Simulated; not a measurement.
Geometry relaxation, with input and output: MoSe2

The run: geometry relaxation of MoSe2 (6 atoms in the cell). Method and program: DFT PBEsol, scalar-relativistic, plane waves, PAW, no spin polarisation.

The structure derives from an entry of the Crystallography Open Database. Figures and captions count atoms from 1; the log counts them from 0 in places.

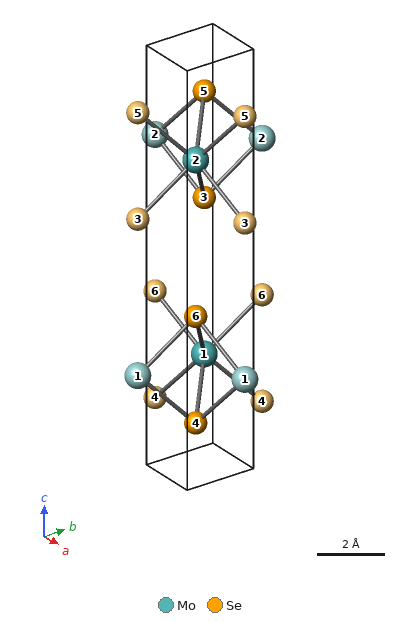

**Figure 1.** The starting structure (ball-and-stick view of the cell of the calculation, seen slightly off an axis; neighbours outside the cell are drawn fainter; atoms are numbered from 1 in the order of the input). Near neighbours in the crystal (not all of them lie inside the picture): Mo has 6 Se at 2.52 Å; Se has 3 Mo at 2.52 Å.

**The input**
```yaml
crystal:
  lattice:
    - [3.2684784926, 0.0, 0.0]
    - [-1.6342392463, 2.8305854063, 0.0]
    - [0.0, 0.0, 13.1117774749]
  atoms:
    - { symbol: Mo, position: [0.3333333333, 0.6666666667, 0.25] }
    - { symbol: Mo, position: [0.6666666667, 0.3333333333, 0.75] }
    - { symbol: Se, position: [0.3333333333, 0.6666666667, 0.6230235181] }
    - { symbol: Se, position: [0.6666666667, 0.3333333333, 0.1230235181] }
    - { symbol: Se, position: [0.3333333333, 0.6666666667, 0.8769764819] }
    - { symbol: Se, position: [0.6666666667, 0.3333333333, 0.3769764819] }
basis:
  ecutwfc: 420
kpoints:
  mp_grid: { grid: [9, 9, 2] }
hamiltonian:
  xc: pbesol
scf:
  occupations: { method: gaussian, width: 0.02 }
output:
  forces: true
  stress: true
  eigenvalues: true
  write_density: true
  write_potential: true
  elf: true
  volumetric_format: npy
relax:
  adjacent_minimum: "off"
  f_tol: 0.005
  max_steps: 80
  cell: { stress_tol: 0.05 }
```

Launched with:
```bash
dft run input.yaml --threads 4 --pin off --max-ram 10240MiB --backend cpu --events-out ev --progress --plain --runs-dir out
```

**Output**
```
Engine: dft, x86_64-unknown-linux-gnu
Pseudopotentials: kind: paw
Pseudopotential: Mo, paw, valence charge 14, recommended cutoff 420 eV (normal), Mo.paw
Pseudopotential: Se, paw, valence charge 16, recommended cutoff 420 eV (normal), Se.paw
Functional definition: PBEsol
  exchange = pbesol_x
  correlation = pbesol_c
Crystal: 6 atoms, lattice volume = 121.306 Å³
Basis set: ecut = 420 eV, 2419 PW (Γ), exchange–correlation on 48×48×180 points (8 copies of the dense FFT grid, shifted against one another)
Bands: 56, of which v1, the nominal top of the filled ones, is band 46 counted from 1 (45 counted from 0)
Symmetry: 24 space group operations
Space group: P63/mmc (ITA 194), of the structure as read, at distance tolerance 5.0e-5 Å
k-points: 24 of 162
Non-local potential: Mo, projectors of the file, l = 0: 3, l = 1: 2, l = 2: 2, l = 3: 1
Non-local potential: Se, projectors of the file, l = 0: 2, l = 1: 2, l = 2: 3, l = 3: 1
PAW form: soft (Blöchl's): semilocal exchange-correlation on the pseudo side does not see the compensation charge
PAW frozen core: Mo, regenerated for the run's functional, and the local potential with it (the file was generated under x = pbe(κ = 0.804, μ = 0.2195149727645171), c = pbe(β = 0.06672455060314922))
PAW frozen core: Se, regenerated for the run's functional, and the local potential with it (the file was generated under x = pbe(κ = 0.804, μ = 0.2195149727645171), c = pbe(β = 0.06672455060314922))
PAW one-centre angular grid: Mo, 590 points (default); XC on 64 Gauss nodes
PAW one-centre angular grid: Se, 590 points (default); XC on 64 Gauss nodes
Initial density: superposition of atomic densities (neutral atoms: chi_scale 0, normalization atom), corrected by the library's trained network
Initial wavefunctions: pseudopotential atomic-orbital guess
Functional: x = pbesol(κ = 0.804, μ = 0.12345679012345678), c = pbesol(β = 0.046)
SCF iter   1: F=—  HF=-31496.073810 eV  |F-HF|=—  |Δ(HF+E_count)|=         —  Δρ=5.61e-3  dr2=1.88e-2  ethr=1.77e-3  ⟨swp⟩=6.5  Hψ=4734  notcnv=0
preconditioner: auto → Resta (q_TF=auto, 2.605 Å⁻¹)  ε∞=6.4  [insulator: Δε(μ)=0.983 eV  Ē_g=8.678 eV  σ=0.020 eV  W_gap=1.00  n_scr=40 (ndim 8)  ℏωp=20.2 eV  f_vac=0.052  D(μ)=0.00/eV (n_scr^D=0)  ε∞_Penn≈6.4]
SCF iter   2: F=—  HF=-31496.077161 eV  |F-HF|=—  |Δ(HF+E_count)|=   3.35e-3  Δρ=2.98e-3  dr2=4.86e-3  ethr=2.04e-5  ⟨swp⟩=2.0  Hψ=2241  notcnv=0  defer=50
SCF iter   3: F=—  HF=-31496.078700 eV  |F-HF|=—  |Δ(HF+E_count)|=   1.54e-3  Δρ=1.55e-3  dr2=1.16e-3  ethr=5.28e-6  ⟨swp⟩=2.0  Hψ=1697  notcnv=0  defer=50
SCF iter   4: F=—  HF=-31496.079310 eV  |F-HF|=—  |Δ(HF+E_count)|=   6.10e-4  Δρ=2.52e-4  dr2=7.88e-5  ethr=1.26e-6  ⟨swp⟩=2.8  Hψ=2311  notcnv=0  defer=50
SCF iter   5: F=—  HF=-31496.079272 eV  |F-HF|=—  |Δ(HF+E_count)|=   3.77e-5  Δρ=8.20e-5  dr2=1.32e-5  ethr=8.57e-8  ⟨swp⟩=2.0  Hψ=2350  notcnv=0  defer=50
SCF iter   6: F=—  HF=-31496.079277 eV  |F-HF|=—  |Δ(HF+E_count)|=   4.61e-6  Δρ=1.78e-5  dr2=5.87e-7  ethr=1.43e-8  ⟨swp⟩=2.0  Hψ=1638  notcnv=0  defer=50
SCF iter   7: F=-31496.079278 eV  HF=-31496.079278 eV  |F-HF|=2.11e-8  |Δ(HF+E_count)|=   5.68e-7  Δρ=3.92e-6  dr2=3.81e-8  ethr=1.09e-10  ⟨swp⟩=13.1  Hψ=9565  notcnv=0
SCF 1 converged in 7 iterations: F = -31496.079278 eV  dr2 = 3.81e-8
  greatest PAW one-centre occupation: 1.000 electrons in one spin orbital (limit 2), on the Se atom at site 5 (counted from 0), in its partial waves of l = 2
relax step   1: F+E_penalty+E_count = -31496.07927763 eV  Δ(F+E_penalty+E_count) = +0.000e0 eV  max|allowed force component| = 4.876e-3 eV/Å  Δτ_max = 0.0000 Å  P = +0.031 GPa  Ω = 121.306 Å³  (7 SCF iters, dr2 threshold 1.00e-7 eV, accepted)
Initial density: handed on by an earlier stage of this run
Initial wavefunctions: pseudopotential atomic-orbital guess (no wavefunctions were taken with the density)
iter 1 solved again at ethr=4.52e-8 eV; its pass at ethr=3.10e-3 eV (dr2=4.16e-5 eV) is discarded
SCF iter   1: F=—  HF=-31496.079315 eV  |F-HF|=—  |Δ(HF+E_count)|=         —  Δρ=3.97e-6  dr2=4.21e-8  ethr=4.52e-8  ⟨swp⟩=4.0  Hψ=8635  notcnv=0
preconditioner: auto → Resta (q_TF=auto, 2.605 Å⁻¹)  ε∞=6.5  [insulator: Δε(μ)=0.988 eV  Ē_g=8.665 eV  σ=0.020 eV  W_gap=1.00  n_scr=40 (ndim 8)  ℏωp=20.2 eV  f_vac=0.050  D(μ)=0.00/eV (n_scr^D=0)  ε∞_Penn≈6.5]
SCF iter   2: F=—  HF=-31496.079278 eV  |F-HF|=—  |Δ(HF+E_count)|=   3.74e-5  Δρ=2.91e-6  dr2=1.68e-8  ethr=4.57e-11  ⟨swp⟩=2.7  Hψ=2437  notcnv=0
SCF iter   3: F=—  HF=-31496.079278 eV  |F-HF|=—  |Δ(HF+E_count)|=   1.86e-8  Δρ=2.01e-6  dr2=1.58e-8  ethr=1.82e-11  ⟨swp⟩=2.0  Hψ=1716  notcnv=0
SCF iter   4: F=—  HF=-31496.079278 eV  |F-HF|=—  |Δ(HF+E_count)|=   2.48e-9  Δρ=5.37e-7  dr2=5.49e-10  ethr=1.72e-11  ⟨swp⟩=2.0  Hψ=1678  notcnv=0
SCF iter   5: F=-31496.079278 eV  HF=-31496.079278 eV  |F-HF|=3.27e-11  |Δ(HF+E_count)|=  2.47e-10  Δρ=2.03e-7  dr2=4.23e-11  ethr=1.00e-12  ⟨swp⟩=4.6  Hψ=6538  notcnv=0
SCF 2 converged in 5 iterations: F = -31496.079278 eV  dr2 = 4.23e-11
  greatest PAW one-centre occupation: 1.000 electrons in one spin orbital (limit 2), on the Se atom at site 4 (counted from 0), in its partial waves of l = 2
relax step   2: F+E_penalty+E_count = -31496.07927764 eV  Δ(F+E_penalty+E_count) = -1.508e-8 eV  max|allowed force component| = 4.864e-3 eV/Å  Δτ_max = 0.0000 Å  P = +0.031 GPa  Ω = 121.306 Å³  stress off target by 4.76e-2 GPa  SCF on the basis re-selected at this cell (its energy is not comparable with the rows above)  (5 SCF iters)
```

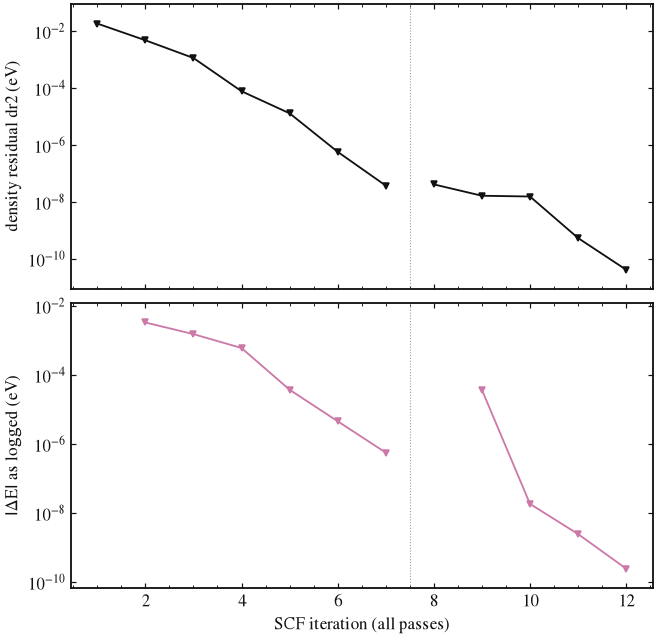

**Figure 2.** Convergence of the self-consistent field: density residual dr2 and size of the energy change against the SCF iteration. The dotted lines part the SCF passes of the relaxation: geometry steps, rejected trials and re-solves on a re-selected basis. The passes take 7 and 5 iterations.

```
basis re-selected at this cell: Δ(F+E_penalty+E_count) = -1.508e-8 eV, ΔP = -0.000 GPa vs the last step (what re-selecting the basis moved, of the pressure what is left beyond the Pulay correction that the steps carried, after the strain that the cell walked since its last selection, with what the two solves' SCF thresholds leave and, on support functions, any second-order correction that the steps lacked; it is no measure of the basis error at this ecutwfc). This SCF's stress stands 4.76e-2 GPa from its target on what of the cell is left free (relax.cell.stress_tol is 5.00e-2 GPa) and its largest allowed force component is 4.86e-3 eV/Å (relax.f_tol is 5.00e-3 eV/Å): within both
SCF converged after 5 iterations
Free energy (F): -31496.079278 eV
Harris-Foulkes:  -31496.079278 eV  (|F-HF|=3.27e-11)
Internal energy: -31496.079278 eV  (E = F + TS)
E sigma→0 (E₀):  -31496.079278 eV
Fermi energy:    12.674328 eV
--- Per-component energies (eV) ---
  E_band       = -1644.656208
  E_kinetic    = 1360.583965
  E_local      = -12045.978498  (includes V_loc(G=0)·N_el)
  E_nonlocal   = -2079.592703
  E_hartree    = 5696.679022
  E_xc         = -780.696629
  E_vxc        = -852.699597  (∫ρ·V_xc dr)
  E_paw        = -13759.769231  (= ΣΔE_a)
  E_vpaw       = 579.674430  (= ΣTr[D̂ρ^β])
  E_aug_tail   = -0.002337  (compensation charges beyond the density's cutoff)
  E_ewald      = -9891.755267
  E_core_change = 4.452400  (= ΣΔE_core)
  E_smearing   = -0.000000  (= −TS)
  E_closure    = -0.000000  (closes the sum)
  Σ components = -31496.079278   (vs F -31496.079278, Δ=0.00e0)
--- Forces (eV/Å), atoms counted from 1 ---
  atom   1  Mo     0.00000000    -0.00000000     0.00000000
  atom   2  Mo     0.00000000     0.00000000     0.00000000
  atom   3  Se     0.00000000    -0.00000000     0.00486353
  atom   4  Se     0.00000000     0.00000000     0.00486353
  atom   5  Se    -0.00000000    -0.00000000    -0.00486353
  atom   6  Se     0.00000000     0.00000000    -0.00486353
  max |Σ_I F_I| component: 9.25e-18 eV/Å
--- Stress (GPa, compression-positive) ---
        0.047563       0.000000       0.000000
        0.000000       0.047563       0.000000
        0.000000       0.000000      -0.002989
  P = ⅓ Tr σ = 0.0307 GPa (0.307 kbar)
--- Band table (eV; the first three rows and the last of 24) ---
  k-point 0: bands = ["-48.8118", "-48.8118", "-35.5412", "-35.5412", "-35.5412", "-35.5412", "-35.5409", "-35.5409", "-35.5408", "-35.5408", "-35.5041", "-35.5041", "-35.5039", "-35.5039", "-35.5031", "-35.5031", "-35.5029", "-35.5029", "-35.4896", "-35.4894", "-35.4874", "-35.4872", "-23.0199", "-23.0199", "-22.8012", "-22.8012", "-22.8012", "-22.8012", "-2.6386", "-2.3916", "-1.6652", "-1.2905", "5.7615", "6.7906", "8.8594", "9.7249", "9.7249", "9.7372", "9.7372", "10.7375", "10.7375", "10.7748", "10.7748", "11.0898", "11.2914", "12.1807", "14.8187", "14.8187", "14.8755", "14.8755", "15.0165", "15.0165", "15.1848", "15.1848", "17.5298", "18.0720"]
  k-point 1: bands = ["-48.8118", "-48.8118", "-35.5412", "-35.5412", "-35.5412", "-35.5412", "-35.5409", "-35.5409", "-35.5409", "-35.5409", "-35.5040", "-35.5040", "-35.5040", "-35.5040", "-35.5030", "-35.5030", "-35.5030", "-35.5030", "-35.4895", "-35.4895", "-35.4873", "-35.4873", "-23.0199", "-23.0199", "-22.8012", "-22.8012", "-22.8012", "-22.8012", "-2.5353", "-2.5353", "-1.4592", "-1.4592", "6.1818", "6.1818", "9.7309", "9.7309", "9.7309", "9.7309", "9.8191", "9.8191", "10.7562", "10.7562", "10.7562", "10.7562", "11.9788", "11.9788", "14.8361", "14.8361", "14.8361", "14.8361", "15.1114", "15.1114", "15.1114", "15.1114", "17.8364", "17.8364"]
  k-point 2: bands = ["-48.8087", "-48.8087", "-35.5411", "-35.5411", "-35.5409", "-35.5409", "-35.5407", "-35.5406", "-35.5403", "-35.5403", "-35.5042", "-35.5041", "-35.5040", "-35.5039", "-35.5034", "-35.5032", "-35.5031", "-35.5029", "-35.4894", "-35.4891", "-35.4871", "-35.4869", "-23.0124", "-23.0123", "-22.8357", "-22.8357", "-22.8090", "-22.8090", "-2.4614", "-2.2176", "-1.5605", "-1.2024", "5.9753", "7.0001", "8.6600", "9.2790", "9.3096", "9.8965", "9.9181", "10.0167", "10.4562", "10.5026", "10.7413", "11.1282", "11.5612", "11.9237", "14.3720", "14.4215", "14.5184", "14.6249", "14.7369", "14.9446", "15.0365", "15.1577", "18.4093", "18.9145"]
  k-point 23: bands = ["-48.7821", "-48.7821", "-35.5390", "-35.5390", "-35.5381", "-35.5381", "-35.5380", "-35.5380", "-35.5378", "-35.5378", "-35.5058", "-35.5058", "-35.5050", "-35.5050", "-35.5042", "-35.5042", "-35.5035", "-35.5035", "-35.4871", "-35.4871", "-35.4846", "-35.4846", "-23.0198", "-23.0198", "-22.9830", "-22.9830", "-22.9467", "-22.9467", "-0.3450", "-0.3450", "-0.2842", "-0.2842", "6.6558", "6.6558", "7.1711", "7.1711", "7.7617", "7.7617", "8.2014", "8.2014", "9.0142", "9.0142", "9.6670", "9.6670", "11.8497", "11.8497", "13.4582", "13.4582", "14.3635", "14.3635", "15.0457", "15.0457", "16.2894", "16.2894", "18.5235", "18.5235"]
--- Relaxed structure (1 steps of the walk, 1 accepted, 1 SCFs on fresh bases) ---
  F+E_penalty+E_count = -31496.07927764 eV   max|allowed force component| = 4.864e-3 eV/Å   (the final SCF, on the basis selected at the relaxed cell)
  cell:  # Å, volume = 121.3063 Å³
    - [3.268478492591531, 0.0, 0.0]
    - [-1.6342392462957656, 2.830585406307334, 0.0]
    - [0.0, 0.0, 13.1117774749]
  atoms:
    - { symbol: Mo, position: [0.33333333333333337, 0.6666666666666667, 0.25] }
    - { symbol: Mo, position: [0.6666666666666667, 0.33333333333333337, 0.75] }
    - { symbol: Se, position: [0.33333333333333337, 0.6666666666666667, 0.6230235181000001] }
    - { symbol: Se, position: [0.6666666666666667, 0.33333333333333337, 0.12302351810000002] }
    - { symbol: Se, position: [0.33333333333333337, 0.6666666666666667, 0.8769764819000001] }
    - { symbol: Se, position: [0.6666666666666667, 0.33333333333333337, 0.37697648190000005] }
```

**Trajectory as extended XYZ (Å, eV, eV/Å), 2 frames, from step=1 to step=2**
```
6
Lattice="3.2685 0.0000 0.0000 -1.6342 2.8306 0.0000 0.0000 0.0000 13.1118" Properties=species:S:1:pos:R:3:forces:R:3 step=1 energy=-31496.07928 pressure_GPa=0.03
Mo    0.0000    1.8871    3.2779    0.0000   0.0000   0.0000
Mo    1.6342    0.9435    9.8338    0.0000   0.0000   0.0000
Se    0.0000    1.8871    8.1689    0.0000   0.0000   0.0049
Se    1.6342    0.9435    1.6131    0.0000   0.0000   0.0049
Se    0.0000    1.8871   11.4987    0.0000   0.0000  -0.0049
Se    1.6342    0.9435    4.9428    0.0000   0.0000  -0.0049
6
Lattice="3.2685 0.0000 0.0000 -1.6342 2.8306 0.0000 0.0000 0.0000 13.1118" Properties=species:S:1:pos:R:3:forces:R:3 step=2 energy=-31496.07928 pressure_GPa=0.03
Mo    0.0000    1.8871    3.2779    0.0000   0.0000   0.0000
Mo    1.6342    0.9435    9.8338    0.0000   0.0000   0.0000
Se    0.0000    1.8871    8.1689    0.0000   0.0000   0.0049
Se    1.6342    0.9435    1.6131    0.0000   0.0000   0.0049
Se    0.0000    1.8871   11.4987    0.0000   0.0000  -0.0049
Se    1.6342    0.9435    4.9428    0.0000   0.0000  -0.0049
```

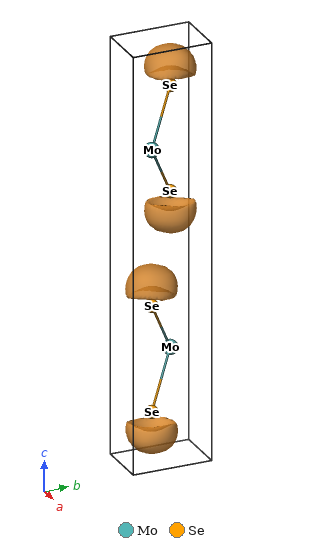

**Figure 3.** Isosurface of the electron localisation function at 0.8 (orange), seen slightly off an axis. Only the valence region is drawn (cores and ρ < 0.01 e/Å³ removed). Sticks mark near contacts. The outline is the cell set on symmetry axes. Profiles from the grid: Mo–Se (2.52 Å): the ELF is about 0.50 at the midpoint. The plotted fields are those of the smooth pseudo-waves, so they aren't physical inside the PAW spheres.

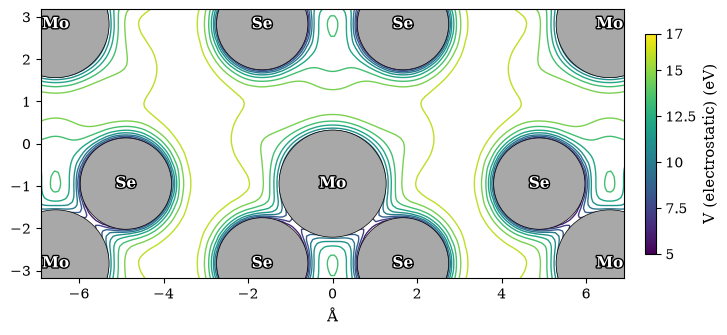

**Figure 4.** Electrostatic potential (local pseudopotential plus Hartree) felt by an electron on the (110) plane of the conventional cell. Grey discs, where drawn, cover atomic cores. The section cuts through Mo and Se sites. Outside the cores the potential energy rises away from the atoms and is highest about 2.5 Å from the nearest atoms; outside the discs it spans about 12 eV, and its zero is arbitrary.

**Key numbers**

- outcome: converged
- space group (tolerance 0.01 Å): P6₃/mmc (194)
- electrons treated: 92
- free energy: −31496.0793 eV
- Fermi energy: 12.674 eV
- gap on the k-point mesh: 0.99 eV
- pressure: 0.03 GPa
- final volume: 121.31 Å³
- largest force (length of the vector) at the end: 0.005 eV/Å
- final cell: a = 3.268 Å, b = 3.268 Å, c = 13.112 Å, α = 90.00°, β = 90.00°, γ = 120.00°
- hardware: 4 threads of AMD EPYC (Zen 5), 64 GiB of memory available, shared host
- wall time: 1.9 s (CPU time 6.7 s)
- peak memory: 0.62 GiB
